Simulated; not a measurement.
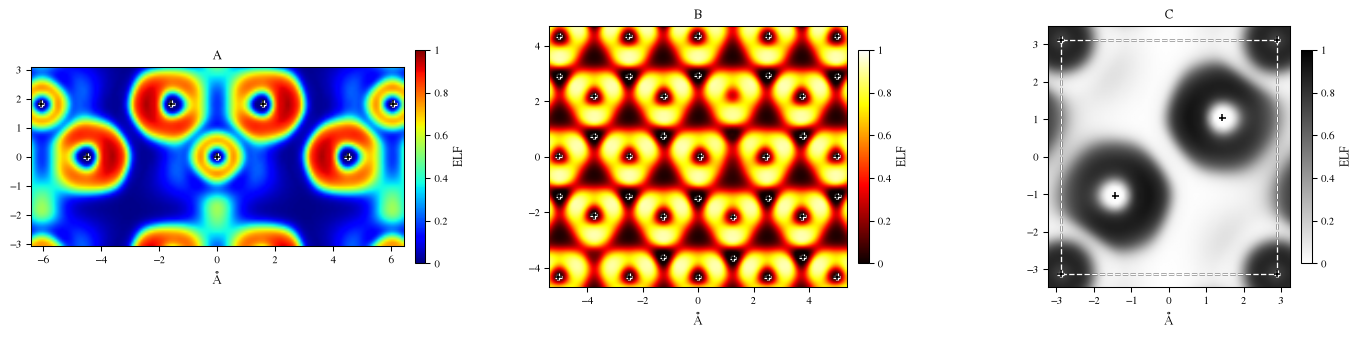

The electron localisation function of 3 systems, each on a plane through atoms (crosses mark nuclei in the plane).

Computed with DFT PBE+D3(BJ), scalar-relativistic, plane waves, PAW.

System 1: WS₂, the (110) plane of the conventional cell. Space group P6₃/mmc; a cell that goes back to a database of computed crystals (as listed there, or changed since), not necessarily the ambient phase.

```yaml
crystal:
  lattice:
    - [3.15411, 0.00000, 0.00000]
    - [-1.57705, 2.73154, 0.00000]
    - [0.00000, 0.00000, 12.14450]
  atoms:
    - { symbol: W, position: [0.33333, 0.66667, 0.75000] }
    - { symbol: W, position: [0.66667, 0.33333, 0.25000] }
    - { symbol: S, position: [0.33333, 0.66667, 0.12033] }
    - { symbol: S, position: [0.66667, 0.33333, 0.62033] }
    - { symbol: S, position: [0.33333, 0.66667, 0.37967] }
    - { symbol: S, position: [0.66667, 0.33333, 0.87967] }
```

System 2: B₁₇N₁₆ (cell charge +1, with a compensating background) (cell with a defect), the (111) plane of the calculation cell. 

System 3: HfS₂, the (110) plane of the conventional cell. Space group P-3m1; a cell that goes back to a database of computed crystals (as listed there, or changed since), not necessarily the ambient phase.

```xyz
3
Lattice="3.6059 0.0000 0.0000 -1.8029 3.1228 0.0000 0.0000 0.0000 5.7704" Properties=species:S:1:pos:R:3 pbc="T T T"
Hf    0.0000    0.0000    0.0000
S     1.8029    1.0409    4.3140
S     0.0000    2.0819    1.4564
```

Which map belongs to which system?

Panel A is system 1, WS₂: the plane holds W and S. W–S (2.41 Å): the ELF peaks at about 0.85 in the valence shell of S, 0.8 Å from its nucleus, and is about 0.50 at the midpoint. Panel B is system 2, B₁₇N₁₆: the plane holds B and N. B–N (1.41 Å): the ELF peaks at about 0.90 between the atoms (a short, strongly polar bond). Panel C is system 3, HfS₂: the plane holds Hf and S. Hf–S (2.54 Å): the ELF peaks at about 0.85 in the valence shell of S, 0.8 Å from its nucleus, and is about 0.40 at the midpoint.

Wall-clock times: PBE+D3(BJ) cell relaxation (2 runs, 3 to 6 atoms), 29 to 49 s each on one thread of Arm Neoverse V2; PBE+D3(BJ) relaxation (33 atoms), 46 s on 4 threads of Intel Xeon 6975P-C (Granite Rapids). Launch command of the longest: `dft run input.yaml --threads 1 --pin off --max-ram 2560MiB --backend cpu --events-out ev --progress --plain --runs-dir out`. This isn't a like-for-like benchmark. The hosts were shared with other jobs. The program was a development build.
